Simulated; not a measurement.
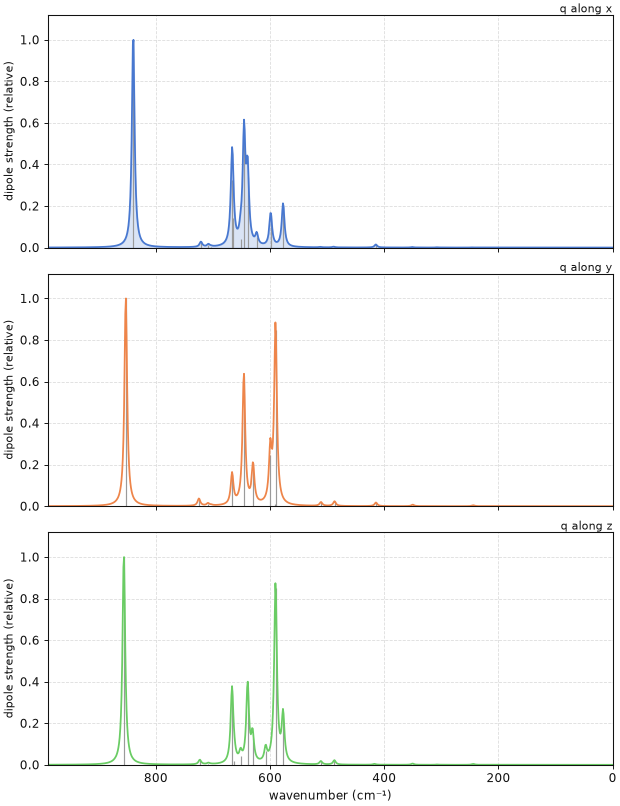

The figure shows the polar optical modes, transverse and longitudinal, for each direction of approach to the zone centre for Al₃GaN₄, space group Pm (No. 6). Lines are broadened by Lorentzians of 5.7 cm⁻¹ full width; each panel is scaled to its strongest line.

Structure:
```
Al Ga N
1.0
     5.04354    0.00000    0.00002
     0.00000    3.13031    0.00000
    -0.00334    0.00000    5.41809
Al Ga N
3 1 4
Cartesian
  2.5226 1.5652 0.9067
  0.0019 1.5652 4.5231
  0.0044 0.0000 1.7970
  2.5165 0.0000 3.6096
  0.5584 0.0000 3.6102
  0.6170 1.5652 0.9057
  3.1499 1.5652 4.5522
  3.1420 0.0000 1.7679
```

How it was computed, with an electronic-structure code: optical phonons of an insulator on the approach to the zone centre along x, y and z with the field of polar modes, imaginary frequencies are negative; plane waves with PAW datasets. Level: PBEsol, no spin polarisation.

- wave cutoff: 420 eV
- k mesh: 6×8×4
- occupations: fixed
- pressure: 0 GPa

Q: Where do the polar lines stronger than 2 % of the strongest lie for each direction?

A: Along x the polar lines lie at 577.3, 599.0, 623.5, 639.4, 645.7, 651.7, 665.8, 666.7, 721.2, 839.8 cm⁻¹; along y the polar lines lie at 487.1, 590.5, 599.6, 629.9, 646.0, 666.6, 724.7, 852.8 cm⁻¹; along z the polar lines lie at 577.3, 590.5, 607.8, 630.7, 639.4, 651.7, 666.7, 856.2 cm⁻¹.

Caveats: response not fully shown to be converged on the k mesh.

The computed values:

```json
{"at": "x", "frequency (cm⁻¹)": "171.1", "dipole strength ((D/Å)²/amu)": "0.027"}
{"at": "x", "frequency (cm⁻¹)": "196.9", "dipole strength ((D/Å)²/amu)": "0.023"}
{"at": "x", "frequency (cm⁻¹)": "221.2", "dipole strength ((D/Å)²/amu)": "0"}
{"at": "x", "frequency (cm⁻¹)": "245.2", "dipole strength ((D/Å)²/amu)": "0.056"}
{"at": "x", "frequency (cm⁻¹)": "306.8", "dipole strength ((D/Å)²/amu)": "0.096"}
{"at": "x", "frequency (cm⁻¹)": "351.0", "dipole strength ((D/Å)²/amu)": "0.157"}
{"at": "x", "frequency (cm⁻¹)": "414.8", "dipole strength ((D/Å)²/amu)": "0.956"}
{"at": "x", "frequency (cm⁻¹)": "488.7", "dipole strength ((D/Å)²/amu)": "0.223"}
{"at": "x", "frequency (cm⁻¹)": "512.0", "dipole strength ((D/Å)²/amu)": "0.142"}
{"at": "x", "frequency (cm⁻¹)": "577.3", "dipole strength ((D/Å)²/amu)": "13.7"}
{"at": "x", "frequency (cm⁻¹)": "599.0", "dipole strength ((D/Å)²/amu)": "10.7"}
{"at": "x", "frequency (cm⁻¹)": "623.5", "dipole strength ((D/Å)²/amu)": "3.34"}
{"at": "x", "frequency (cm⁻¹)": "639.4", "dipole strength ((D/Å)²/amu)": "22.7"}
{"at": "x", "frequency (cm⁻¹)": "645.7", "dipole strength ((D/Å)²/amu)": "35.4"}
{"at": "x", "frequency (cm⁻¹)": "651.7", "dipole strength ((D/Å)²/amu)": "2.7"}
{"at": "x", "frequency (cm⁻¹)": "665.8", "dipole strength ((D/Å)²/amu)": "9.72"}
{"at": "x", "frequency (cm⁻¹)": "666.7", "dipole strength ((D/Å)²/amu)": "21.8"}
{"at": "x", "frequency (cm⁻¹)": "702.9", "dipole strength ((D/Å)²/amu)": "0.122"}
{"at": "x", "frequency (cm⁻¹)": "708.1", "dipole strength ((D/Å)²/amu)": "0.798"}
{"at": "x", "frequency (cm⁻¹)": "721.2", "dipole strength ((D/Å)²/amu)": "1.65"}
{"at": "x", "frequency (cm⁻¹)": "839.8", "dipole strength ((D/Å)²/amu)": "67.3"}
{"at": "y", "frequency (cm⁻¹)": "171.3", "dipole strength ((D/Å)²/amu)": "0.008"}
{"at": "y", "frequency (cm⁻¹)": "196.9", "dipole strength ((D/Å)²/amu)": "0.023"}
{"at": "y", "frequency (cm⁻¹)": "221.2", "dipole strength ((D/Å)²/amu)": "0"}
{"at": "y", "frequency (cm⁻¹)": "244.0", "dipole strength ((D/Å)²/amu)": "0.253"}
{"at": "y", "frequency (cm⁻¹)": "307.2", "dipole strength ((D/Å)²/amu)": "0.023"}
{"at": "y", "frequency (cm⁻¹)": "350.1", "dipole strength ((D/Å)²/amu)": "0.421"}
{"at": "y", "frequency (cm⁻¹)": "414.6", "dipole strength ((D/Å)²/amu)": "1.03"}
{"at": "y", "frequency (cm⁻¹)": "487.1", "dipole strength ((D/Å)²/amu)": "1.35"}
{"at": "y", "frequency (cm⁻¹)": "510.9", "dipole strength ((D/Å)²/amu)": "1.09"}
{"at": "y", "frequency (cm⁻¹)": "590.5", "dipole strength ((D/Å)²/amu)": "51"}
{"at": "y", "frequency (cm⁻¹)": "591.3", "dipole strength ((D/Å)²/amu)": "0.607"}
{"at": "y", "frequency (cm⁻¹)": "599.6", "dipole strength ((D/Å)²/amu)": "14.8"}
{"at": "y", "frequency (cm⁻¹)": "629.9", "dipole strength ((D/Å)²/amu)": "11.2"}
{"at": "y", "frequency (cm⁻¹)": "646.0", "dipole strength ((D/Å)²/amu)": "37.6"}
{"at": "y", "frequency (cm⁻¹)": "649.2", "dipole strength ((D/Å)²/amu)": "0.086"}
{"at": "y", "frequency (cm⁻¹)": "655.8", "dipole strength ((D/Å)²/amu)": "0.148"}
{"at": "y", "frequency (cm⁻¹)": "666.6", "dipole strength ((D/Å)²/amu)": "8.94"}
{"at": "y", "frequency (cm⁻¹)": "703.0", "dipole strength ((D/Å)²/amu)": "0.179"}
{"at": "y", "frequency (cm⁻¹)": "708.8", "dipole strength ((D/Å)²/amu)": "0.672"}
{"at": "y", "frequency (cm⁻¹)": "724.7", "dipole strength ((D/Å)²/amu)": "2.08"}
{"at": "y", "frequency (cm⁻¹)": "852.8", "dipole strength ((D/Å)²/amu)": "60.2"}
{"at": "z", "frequency (cm⁻¹)": "171.1", "dipole strength ((D/Å)²/amu)": "0.027"}
{"at": "z", "frequency (cm⁻¹)": "197.1", "dipole strength ((D/Å)²/amu)": "0.006"}
{"at": "z", "frequency (cm⁻¹)": "221.2", "dipole strength ((D/Å)²/amu)": "0"}
{"at": "z", "frequency (cm⁻¹)": "244.0", "dipole strength ((D/Å)²/amu)": "0.249"}
{"at": "z", "frequency (cm⁻¹)": "306.8", "dipole strength ((D/Å)²/amu)": "0.096"}
{"at": "z", "frequency (cm⁻¹)": "350.4", "dipole strength ((D/Å)²/amu)": "0.347"}
{"at": "z", "frequency (cm⁻¹)": "417.1", "dipole strength ((D/Å)²/amu)": "0.247"}
{"at": "z", "frequency (cm⁻¹)": "487.4", "dipole strength ((D/Å)²/amu)": "1.26"}
{"at": "z", "frequency (cm⁻¹)": "511.1", "dipole strength ((D/Å)²/amu)": "0.971"}
{"at": "z", "frequency (cm⁻¹)": "577.3", "dipole strength ((D/Å)²/amu)": "13.7"}
{"at": "z", "frequency (cm⁻¹)": "590.5", "dipole strength ((D/Å)²/amu)": "51.8"}
{"at": "z", "frequency (cm⁻¹)": "607.8", "dipole strength ((D/Å)²/amu)": "4.04"}
{"at": "z", "frequency (cm⁻¹)": "630.7", "dipole strength ((D/Å)²/amu)": "7.99"}
{"at": "z", "frequency (cm⁻¹)": "639.4", "dipole strength ((D/Å)²/amu)": "22.7"}
{"at": "z", "frequency (cm⁻¹)": "651.7", "dipole strength ((D/Å)²/amu)": "2.7"}
{"at": "z", "frequency (cm⁻¹)": "662.9", "dipole strength ((D/Å)²/amu)": "1.18"}
{"at": "z", "frequency (cm⁻¹)": "666.7", "dipole strength ((D/Å)²/amu)": "21.8"}
{"at": "z", "frequency (cm⁻¹)": "702.8", "dipole strength ((D/Å)²/amu)": "0.038"}
```
(the first 60 of 63 rows)

Time and hardware: the PBEsol phonon run behind this took 2.7 min (wall time) on 4 threads of AMD EPYC 7R43 (Zen 3), with a peak memory of 1.4 GiB. The command was `dft run input.yaml --threads 4 --pin off --max-ram 12288MiB --backend cpu --events-out ev --progress --plain --runs-dir out`. The host was shared, so the time is rough. The program was a development build.
